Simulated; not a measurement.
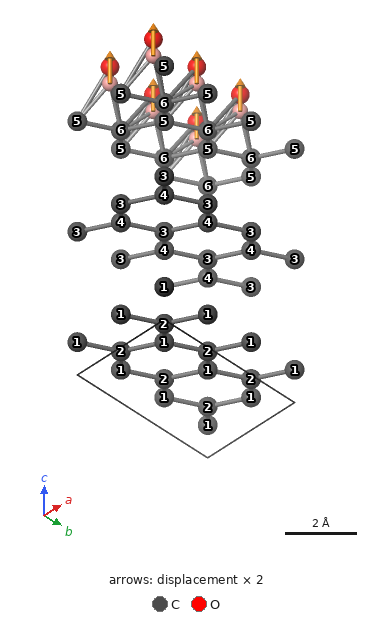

A constrained relaxation of a slab of composition C₆O (cut from the P6_3/mmc phase). The starting structure is drawn faded, the final one solid; orange arrows show the displacements, 2 times their true length.

A ball-and-stick model of the 2 × 3 repeat of the cell, outlined in the plane, without the vacuum, seen from a free direction.

Case: O over the place (2/4, 1/4) of the surface cell, its height relaxed. The slab is the (0 0 1) face of C with O on it. 6 atoms are held fixed.

All numbers below come from DFT PBE+D3(BJ), scalar-relativistic, plane waves, PAW. Set-up: plane-wave cutoff 420 eV; k-point mesh 12 × 12 × 1; occupations gaussian; smearing width 0.1 eV; no spin polarisation; dipole correction; atoms relaxed in a fixed cell; force threshold 0.02 eV/Å; at most 25 steps.

> Which element moves most?

Oxygen: up to 0.50 Å, against 0.00 Å for carbon.

> What did the optimiser do to the structure, and how much energy did it gain?

Over 5 geometry steps the energy falls by 3.338 eV per cell of the calculation. Largest force component left free by the constraints: 16 eV/Å at the start, 0.011 eV/Å at the end. The O atom moves most: 0.50 Å along the normal (+c). C stays in place. The lattice vectors keep their values. Among the contacts that change: C–O 1.422 → 1.796 Å, C–O 1.590 → 1.932 Å. Among the angles between lasting bonds that change: C–C–O 138.6° → 126.5°, C–C–O 68.0° → 72.7°.

Limits of the set-up: the periodic images lie only 2.5 Å apart, so the values are limited by the cell's size.

Timing: the PBE+D3(BJ) relaxation behind this (7 atoms in its input) needed 1.8 min (wall time) on one thread of AMD EPYC 7R43 (Zen 3), with a peak memory of 0.45 GiB. Command: `dft run input.yaml --threads 1 --pin off --max-ram 2560MiB --backend cpu --events-out ev --progress --plain --runs-dir out`. The host was shared, so the time is rough. The program was a development build.
